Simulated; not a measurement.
## Run report: SnPbTeSe, single-point calculation

The run: single-point calculation of SnPbTeSe (R3m, 4 atoms in the cell). Method and program: DFT PBEsol, spin-orbit coupling, plane waves, PAW.

The structure derives from a Materials Project entry. It belongs to a series of runs on one base structure; here: volume × 1.05, atoms carried along.

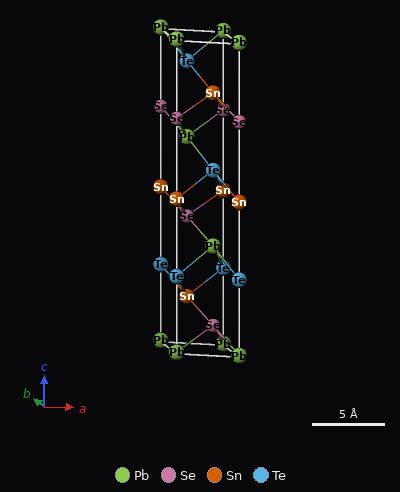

*The input geometry (ball-and-stick view of the cell 3 times as large as that of the calculation, set on its symmetry axes, seen slightly off an axis).*

Near neighbours in the crystal (not all of them lie inside the picture): Pb has 3 Se at 3.17 Å and 3 Te at 3.32 Å; Se has 3 Pb at 3.17 Å and 3 Sn at 3.13 Å; Sn has 3 Se at 3.13 Å and 3 Te at 3.24 Å; Te has 3 Pb at 3.32 Å and 3 Sn at 3.24 Å.

## Input file
```yaml
crystal:
  lattice:
    - [2.2736084261, 1.3126684368, 7.4271216032]
    - [-2.2736084261, 1.3126684368, 7.4271216032]
    - [0.0, -2.6253368736, 7.4271216032]
  atoms:
    - { symbol: Pb, position: [0.005256, 0.005256, 0.005256] }
    - { symbol: Se, position: [0.751976, 0.751976, 0.751976] }
    - { symbol: Sn, position: [0.495274, 0.495274, 0.495274] }
    - { symbol: Te, position: [0.247494, 0.247494, 0.247494] }
basis:
  ecutwfc: 420
  ecutrho_ratio: 4
kpoints:
  mp_grid: { grid: [6, 6, 6] }
hamiltonian:
  xc: pbesol
scf:
  occupations: { method: gaussian, width: 0.05 }
output:
  forces: true
  stress: true
  eigenvalues: true
  populations: true
  topological_invariants: true
magnetization:
  noncollinear: true
  spin_orbit: true
```

Command:
```bash
dft run input.yaml --threads 8 --pin off --max-ram 15360MiB --backend cpu --events-out ev --progress --plain --runs-dir out
```

## Output
```
basis.fft_grid_basis auto: the FFT boxes are laid along the combinations [[1, 0, -1], [0, 1, -1], [0, 0, 1]] of the cell's own vectors, 4.547, 4.547 and 7.877 Å long. The dense box has 32×32×54 points. Along the cell's own vectors, as sized, it would have 54×54×54, 2.85 times as many. Of the 6 symmetry operations that the crystal satisfies within crystal.symmetry.tolerance (time reversal apart; of a slab, those that keep its plane) the dense box along the cell's own vectors carries 6, and the one as laid loses 4 of those. basis.fft_grid_basis: typed keeps the cell's own vectors: state it where this run's energies or levels are differenced outside the engine with another run's, or held beside a run that keeps those vectors.
band count auto-derived: 90 (N_el = 60.0; filled up to band 60; 72 without output.topological_invariants, output.pair_interaction, output.eigenstates.de_dk, output.active_space.bands or, under a hybrid functional, output.transmission)
Engine: dft, aarch64-unknown-linux-gnu
Pseudopotentials: kind: paw_fr
Pseudopotential: Pb, paw_fr, valence charge 14, recommended cutoff 420 eV (normal), Pb.paw#standard-fr
Pseudopotential: Se, paw_fr, valence charge 16, recommended cutoff 420 eV (normal), Se.paw#standard-fr
Pseudopotential: Sn, paw_fr, valence charge 14, recommended cutoff 420 eV (normal), Sn.paw#standard-fr
Pseudopotential: Te, paw_fr, valence charge 16, recommended cutoff 420 eV (normal), Te.paw#standard-fr
Functional definition: PBEsol
  exchange = pbesol_x
  correlation = pbesol_c
non-collinear run that drives no moment, with spin-orbit: no starting moment large enough to seed its density (crystal.atoms[].spin), no starting occupations that ask for one, no magnetisation constraint and no magnetic field, so the semilocal B_xc is pinned to zero
Crystal: 4 atoms, lattice volume = 132.997 Å³
Basis set: ecut = 420 eV, 2599 PW (Γ), FFT grids on a1−a3, a2−a3, a3, exchange–correlation on 64×64×108 points (8 copies of the dense FFT grid, shifted against one another)
Bands: 90, of which v1, the nominal top of the filled ones, is band 60 counted from 1 (59 counted from 0)
Symmetry: 6 space group operations + 6 with time reversal
Magnetic group: BNS 160.66 (UNI 1296), of the structure as read, at distance tolerance 5.1e-5 Å
k-points: 32 of 216 (time reversal used)
Projection manifold: j_resolved (fully-relativistic pseudo-atomic orbitals)
Non-local potential: Pb, projectors of the file, l = 0: 2, l = 1: 4, l = 2: 4, l = 3: 4
Non-local potential: Se, projectors of the file, l = 0: 2, l = 1: 4, l = 2: 6, l = 3: 2
Non-local potential: Sn, projectors of the file, l = 0: 2, l = 1: 4, l = 2: 4, l = 3: 4
Non-local potential: Te, projectors of the file, l = 0: 2, l = 1: 4, l = 2: 4, l = 3: 4
PAW form: soft (Blöchl's): semilocal exchange-correlation on the pseudo side does not see the compensation charge
PAW frozen core: Pb, regenerated for the run's functional, and the local potential with it (the file was generated under x = pbe(κ = 0.804, μ = 0.2195149727645171), c = pbe(β = 0.06672455060314922))
PAW frozen core: Se, regenerated for the run's functional, and the local potential with it (the file was generated under x = pbe(κ = 0.804, μ = 0.2195149727645171), c = pbe(β = 0.06672455060314922))
PAW frozen core: Sn, regenerated for the run's functional, and the local potential with it (the file was generated under x = pbe(κ = 0.804, μ = 0.2195149727645171), c = pbe(β = 0.06672455060314922))
PAW frozen core: Te, regenerated for the run's functional, and the local potential with it (the file was generated under x = pbe(κ = 0.804, μ = 0.2195149727645171), c = pbe(β = 0.06672455060314922))
PAW one-centre angular grid: Pb, 590 points (default); XC on 96 Gauss nodes
PAW one-centre angular grid: Se, 590 points (default); XC on 96 Gauss nodes
PAW one-centre angular grid: Sn, 590 points (default); XC on 64 Gauss nodes
PAW one-centre angular grid: Te, 590 points (default); XC on 64 Gauss nodes
Initial density: superposition of atomic densities (chi_scale 0.1, normalization cell, long waves kept (reshape's long-wave potential 0.20 eV rms))
Initial wavefunctions: pseudopotential atomic-orbital guess
Functional: x = pbesol(κ = 0.804, μ = 0.12345679012345678), c = pbesol(β = 0.046)
SCF iter   1: F=—  HF=-30075.810558 eV  |F-HF|=—  |Δ(HF+E_count)|=         —  Δρ=3.08e-2  dr2=7.21e0  dr2_m=0.00e0 (ungated)  ethr=3.10e-3  |M|=0.00e0 ∫|m|=0.00e0 μB  |m|>n=0.0e0 m-floor=0.0e0 τ_xc=0.0e0  β_m=0.30  ⟨swp⟩=7.8  Hψ=14618  notcnv=0  defer=437
preconditioner: auto → Resta (q_TF=auto, 2.389 Å⁻¹)  ε∞=2.5  [insulator: Δε(μ)=0.148 eV  Ē_g=14.610 eV  σ=0.050 eV  W_gap=0.96  n_scr=28 (ndim 8)  ℏωp=17.6 eV  f_vac=0.003  D(μ)=0.08/eV (n_scr^D=0)  ε∞_Penn≈2.5]
spin=Noncollinear: Resta preconditioning applied to the charge; magnetization (m_x, m_y, m_z) channels mix plain (no charge-response kernel on spin).
SCF iter   2: F=—  HF=-30074.519684 eV  |F-HF|=—  |Δ(HF+E_count)|=    1.29e0  Δρ=1.40e-2  dr2=7.27e-1  dr2_m=0.00e0 (ungated)  ethr=3.10e-3  |M|=0.00e0 ∫|m|=0.00e0 μB  |m|>n=0.0e0 m-floor=0.0e0 τ_xc=0.0e0  β_m=0.36  ⟨swp⟩=2.4  Hψ=3563  notcnv=0  defer=768
SCF iter   3: F=—  HF=-30074.353760 eV  |F-HF|=—  |Δ(HF+E_count)|=   1.66e-1  Δρ=7.31e-3  dr2=7.44e-2  dr2_m=0.00e0 (ungated)  ethr=1.21e-3  |M|=0.00e0 ∫|m|=0.00e0 μB  |m|>n=0.0e0 m-floor=0.0e0 τ_xc=0.0e0  β_m=0.49  ⟨swp⟩=2.1  Hψ=2809  notcnv=0  defer=772
SCF iter   4: F=—  HF=-30074.335333 eV  |F-HF|=—  |Δ(HF+E_count)|=   1.84e-2  Δρ=2.80e-3  dr2=9.11e-3  dr2_m=0.00e0 (ungated)  ethr=1.24e-4  |M|=0.00e0 ∫|m|=0.00e0 μB  |m|>n=0.0e0 m-floor=0.0e0 τ_xc=0.0e0  β_m=0.58  ⟨swp⟩=2.2  Hψ=3535  notcnv=0  defer=774
SCF iter   5: F=—  HF=-30074.334798 eV  |F-HF|=—  |Δ(HF+E_count)|=   5.34e-4  Δρ=6.11e-4  dr2=5.41e-4  dr2_m=0.00e0 (ungated)  ethr=1.52e-5  |M|=0.00e0 ∫|m|=0.00e0 μB  |m|>n=0.0e0 m-floor=0.0e0 τ_xc=0.0e0  β_m=0.65  ⟨swp⟩=3.0  Hψ=4046  notcnv=0  defer=774
SCF iter   6: F=—  HF=-30074.334955 eV  |F-HF|=—  |Δ(HF+E_count)|=   1.57e-4  Δρ=1.75e-4  dr2=7.08e-5  dr2_m=0.00e0 (ungated)  ethr=9.01e-7  |M|=0.00e0 ∫|m|=0.00e0 μB  |m|>n=0.0e0 m-floor=0.0e0 τ_xc=0.0e0  β_m=0.67  ⟨swp⟩=3.0  Hψ=4030  notcnv=0  defer=774
SCF iter   7: F=—  HF=-30074.334991 eV  |F-HF|=—  |Δ(HF+E_count)|=   3.62e-5  Δρ=7.07e-5  dr2=9.43e-6  dr2_m=0.00e0 (ungated)  ethr=1.18e-7  |M|=0.00e0 ∫|m|=0.00e0 μB  |m|>n=0.0e0 m-floor=0.0e0 τ_xc=0.0e0  β_m=0.72  ⟨swp⟩=2.0  Hψ=2701  notcnv=0  defer=774
SCF iter   8: F=—  HF=-30074.334995 eV  |F-HF|=—  |Δ(HF+E_count)|=   4.04e-6  Δρ=2.15e-5  dr2=9.22e-7  dr2_m=0.00e0 (ungated)  ethr=1.57e-8  |M|=0.00e0 ∫|m|=0.00e0 μB  |m|>n=0.0e0 m-floor=0.0e0 τ_xc=0.0e0  β_m=0.76  ⟨swp⟩=2.0  Hψ=3974  notcnv=0  defer=774
SCF iter   9: F=-30074.334996 eV  HF=-30074.334996 eV  |F-HF|=3.63e-8  |Δ(HF+E_count)|=   7.78e-7  Δρ=5.48e-6  dr2=4.93e-8  dr2_m=0.00e0 (ungated)  ethr=1.67e-10  |M|=0.00e0 ∫|m|=0.00e0 μB  |m|>n=0.0e0 m-floor=0.0e0 τ_xc=0.0e0  ⟨swp⟩=14.4  Hψ=19989  notcnv=0
Converged-ψ floor refinement (derivative, response, wavefunction or occupation consumer): ⟨swp⟩=8.9  Hψ=21677  notcnv=0
SCF 1 converged in 9 iterations: F = -30074.334996 eV  dr2 = 4.93e-8
  greatest PAW one-centre occupation: 0.999 electrons in one spin orbital (limit 2), on the Se atom at site 1 (counted from 0), in its partial waves of l = 2
NSCF: frozen V_eff on 28 k-points
SCF converged after 9 iterations
Magnetization: |M| = 0.0000 μB,  M = (+0.0000, +0.0000, +0.0000) μB
Absolute magnetization: 0.0000 μB (∫|m|)
  site 0: m = (+0.0000, +0.0000, +0.0000) μB, |m| = 0.0000 μB  (R = 1.31 Å)
  site 1: m = (+0.0000, +0.0000, +0.0000) μB, |m| = 0.0000 μB  (R = 1.29 Å)
  site 2: m = (+0.0000, +0.0000, +0.0000) μB, |m| = 0.0000 μB  (R = 1.29 Å)
  site 3: m = (+0.0000, +0.0000, +0.0000) μB, |m| = 0.0000 μB  (R = 1.34 Å)
Free energy (F): -30074.334996 eV
Harris-Foulkes:  -30074.334996 eV  (|F-HF|=3.63e-8)
Internal energy: -30074.334068 eV  (E = F + TS)
E sigma→0 (E₀):  -30074.334532 eV
Entropy (-TS):   -0.000928 eV (-0.232 meV/atom)
Fermi energy:    7.574688 eV
--- Per-component energies (eV) ---
  E_band       = -863.155044
  E_kinetic    = 768.459066
  E_local      = -6036.849622  (includes V_loc(G=0)·N_el)
  E_nonlocal   = -577.921099
  E_hartree    = 3129.204399
  E_xc         = -823.872167
  E_vxc        = -429.656302  (∫ρ·V_xc dr)
  E_paw        = -20812.596130  (= ΣΔE_a)
  E_vpaw       = -845.585839  (= ΣTr[D̂ρ^β])
  E_aug_tail   = -0.000721  (compensation charges beyond the density's cutoff)
  E_ewald      = -5722.511077
  E_core_change = 1.753283  (= ΣΔE_core)
  E_smearing   = -0.000928  (= −TS)
  E_closure    = 0.000000  (closes the sum)
  Σ components = -30074.334996   (vs F -30074.334996, Δ=0.00e0)
--- Forces (eV/Å), atoms counted from 1 ---
  atom   1  Pb    -0.00000000     0.00000000     0.05274620
  atom   2  Se    -0.00000000    -0.00000000     0.06254002
  atom   3  Sn     0.00000000    -0.00000000    -0.05298607
  atom   4  Te    -0.00000000     0.00000000    -0.06227360
  max |Σ_I F_I| component: 2.65e-5 eV/Å
--- Stress (GPa, compression-positive) ---
       -4.515253      -0.000000      -0.000000
       -0.000000      -4.515253       0.000000
       -0.000000       0.000000      -4.454952
  P = ⅓ Tr σ = -4.4952 GPa (-44.952 kbar)
--- Band table (eV; the first three rows and the last of 32) ---
  k-point 0: bands = ["-40.2914", "-40.2914", "-40.2817", "-40.2817", "-39.3986", "-39.3986", "-39.3906", "-39.3906", "-39.3861", "-39.3861", "-29.5726", "-29.5726", "-29.5633", "-29.5633", "-28.1045", "-28.1045", "-28.1015", "-28.1015", "-28.0925", "-28.0925", "-14.4796", "-14.4796", "-14.4792", "-14.4792", "-13.4387", "-13.4387", "-13.4362", "-13.4362", "-13.4360", "-13.4360", "-10.6280", "-10.6280", "-10.6220", "-10.6220", "-8.0555", "-8.0555", "-8.0431", "-8.0431", "-8.0396", "-8.0396", "-5.2173", "-5.2173", "-3.5470", "-3.5470", "-0.5044", "-0.5044", "2.0095", "2.0095", "5.4292", "5.4292", "5.9274", "5.9274", "5.9459", "5.9459", "6.3390", "6.3390", "6.7698", "6.7698", "7.5842", "7.5842", "7.6048", "7.6048", "8.5857", "8.5857", "9.1225", "9.1225", "10.3873", "10.3873", "11.8786", "11.8786", "11.8899", "11.8899", "13.3371", "13.3371", "13.3616", "13.3616", "13.4333", "13.4333", "15.0838", "15.0838", "15.2163", "15.2163", "15.4554", "15.4554", "15.5019", "15.5019", "15.5249", "15.5249", "16.8222", "16.8222"]
  k-point 1: bands = ["-40.2914", "-40.2914", "-40.2817", "-40.2817", "-39.3986", "-39.3986", "-39.3906", "-39.3906", "-39.3861", "-39.3861", "-29.5725", "-29.5725", "-29.5632", "-29.5632", "-28.1045", "-28.1045", "-28.1015", "-28.1015", "-28.0924", "-28.0924", "-14.4795", "-14.4794", "-14.4791", "-14.4791", "-13.4386", "-13.4385", "-13.4367", "-13.4367", "-13.4353", "-13.4353", "-10.6274", "-10.6273", "-10.6226", "-10.6223", "-8.0574", "-8.0563", "-8.0461", "-8.0459", "-8.0378", "-8.0378", "-5.0930", "-5.0905", "-3.4308", "-3.4267", "-0.3674", "-0.3649", "1.5511", "1.5661", "4.7930", "4.7967", "5.4139", "5.4275", "5.7376", "5.7493", "6.1080", "6.1467", "6.5123", "6.5372", "6.8298", "6.8430", "8.6115", "8.7173", "9.2399", "9.4441", "9.5621", "9.6240", "10.5768", "10.6542", "11.0457", "11.1086", "11.5282", "11.5357", "12.7828", "12.7884", "14.0036", "14.0363", "14.2153", "14.2247", "14.7644", "14.7783", "15.4636", "15.5558", "15.8880", "15.9503", "16.0564", "16.0566", "16.2686", "16.2781", "16.7505", "16.7546"]
  k-point 2: bands = ["-40.2914", "-40.2914", "-40.2817", "-40.2817", "-39.3986", "-39.3986", "-39.3906", "-39.3906", "-39.3861", "-39.3861", "-29.5725", "-29.5725", "-29.5631", "-29.5631", "-28.1044", "-28.1044", "-28.1015", "-28.1015", "-28.0922", "-28.0922", "-14.4799", "-14.4798", "-14.4783", "-14.4783", "-13.4396", "-13.4396", "-13.4369", "-13.4369", "-13.4334", "-13.4334", "-10.6272", "-10.6269", "-10.6226", "-10.6224", "-8.0671", "-8.0661", "-8.0464", "-8.0463", "-8.0324", "-8.0323", "-4.8096", "-4.8061", "-3.1458", "-3.1400", "-0.2682", "-0.2628", "0.9396", "0.9530", "3.6694", "3.6753", "5.1005", "5.1133", "5.2827", "5.3533", "5.6478", "5.6780", "5.9109", "5.9268", "6.3629", "6.3755", "8.9943", "9.1367", "9.6978", "9.8909", "10.3359", "10.3835", "10.4969", "10.5349", "11.1918", "11.2009", "12.2982", "12.3521", "12.4527", "12.4925", "13.6950", "13.6968", "15.4189", "15.4616", "15.9316", "15.9579", "16.0205", "16.0286", "16.3329", "16.3366", "17.1347", "17.1509", "17.5111", "17.5120", "18.0528", "18.0647"]
  k-point 31: bands = ["-40.2914", "-40.2914", "-40.2817", "-40.2817", "-39.3986", "-39.3986", "-39.3906", "-39.3906", "-39.3861", "-39.3861", "-29.5726", "-29.5726", "-29.5633", "-29.5633", "-28.1045", "-28.1045", "-28.1015", "-28.1015", "-28.0925", "-28.0925", "-14.4796", "-14.4796", "-14.4792", "-14.4792", "-13.4387", "-13.4387", "-13.4362", "-13.4362", "-13.4360", "-13.4360", "-10.6280", "-10.6280", "-10.6220", "-10.6220", "-8.0555", "-8.0555", "-8.0431", "-8.0431", "-8.0395", "-8.0395", "-5.1407", "-5.1407", "-3.7723", "-3.7723", "0.1148", "0.1148", "1.3774", "1.3774", "5.5715", "5.5715", "5.8714", "5.8714", "5.9236", "5.9236", "6.6888", "6.6888", "6.7053", "6.7053", "6.7769", "6.7769", "8.7602", "8.7602", "9.1447", "9.1447", "9.6999", "9.6999", "9.9622", "9.9622", "10.2125", "10.2125", "10.5142", "10.5142", "13.2046", "13.2046", "13.7515", "13.7515", "14.2653", "14.2653", "14.2948", "14.2948", "14.7783", "14.7783", "14.8318", "14.8318", "17.1543", "17.1543", "17.5815", "17.5815", "17.9383", "17.9383"]
--- Löwdin populations: 4 sites ---
  site symbol       q [e]
     0     Pb     13.7072
     1     Se     16.3470
     2     Sn     13.7079
     3     Te     16.1384
  spilling = 0.001658 (of n_electrons = 60.000000)
--- Topological invariants of the lowest 60 bands, as many as the electrons (of this functional, at the state reached) ---
  Z2 = 1;(000)
  bands 60 and 61 are separated throughout the zone, as estimated from the states at the SCF's k-points
  smallest direct gap kept (no minimum is searched for): 0.0127 eV, known to 1.1e-3 eV, at k = (0.0003, 0.0003, 0.0020) in reciprocal vectors
  plane       ν
  k1 = 0      1
  k1 = 1/2    0
  k2 = 0      1
  k2 = 1/2    0
  k3 = 0      1
  k3 = 1/2    0
```

## File populations.tsv
```
# site	symbol	l	j	q
# orbitals = lowdin
# n_electrons = 60.000000
# spilling = 0.001658
0	Pb	0_6S	0.5	1.945538
0	Pb	1_6P	0.5	0.750310
0	Pb	1_6P	1.5	1.013820
0	Pb	2_5D	1.5	3.999181
0	Pb	2_5D	2.5	5.998353
1	Se	0_4S	0.5	1.859573
1	Se	1_4P	0.5	1.540055
1	Se	1_4P	1.5	2.947625
1	Se	2_3D	1.5	3.999873
1	Se	2_3D	2.5	5.999835
2	Sn	0_5S	0.5	1.907609
2	Sn	1_5P	0.5	0.653416
2	Sn	1_5P	1.5	1.147915
2	Sn	2_4D	1.5	3.999594
2	Sn	2_4D	2.5	5.999406
3	Te	0_5S	0.5	1.816566
3	Te	1_5P	0.5	1.530854
3	Te	1_5P	1.5	2.792474
3	Te	2_4D	1.5	3.999388
3	Te	2_4D	2.5	5.999122
```

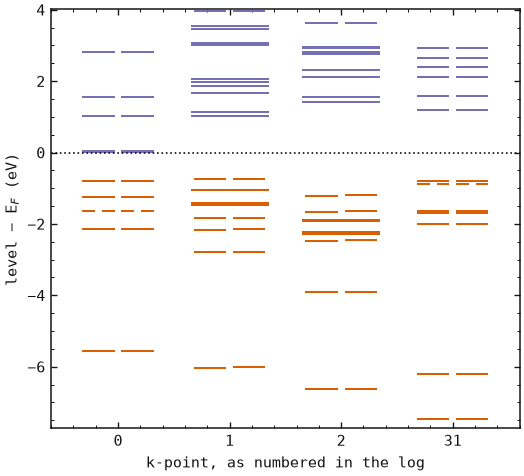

*Kohn–Sham levels near the Fermi level (dotted) at the few k-points that the log prints; levels within 0.02 eV of each other stand side by side.*

The system is metallic on the full mesh.

## Key numbers

- outcome: converged
- space group (tolerance 0.01 Å): R3m (160)
- electrons treated: 60
- free energy: −30074.3350 eV
- Fermi energy: 7.575 eV
- gap on the k-point mesh: none (metallic)
- net moment of the cell: 0.00 μB
- integrated absolute moment: 0.00 μB
- pressure: −4.50 GPa
- largest force (length of the vector): 0.063 eV/Å
- hardware: 8 threads of Arm Neoverse V2, 24 GiB of memory available, shared host
- wall time: 3.5 min (CPU time 24 min)
- peak memory: 3.6 GiB
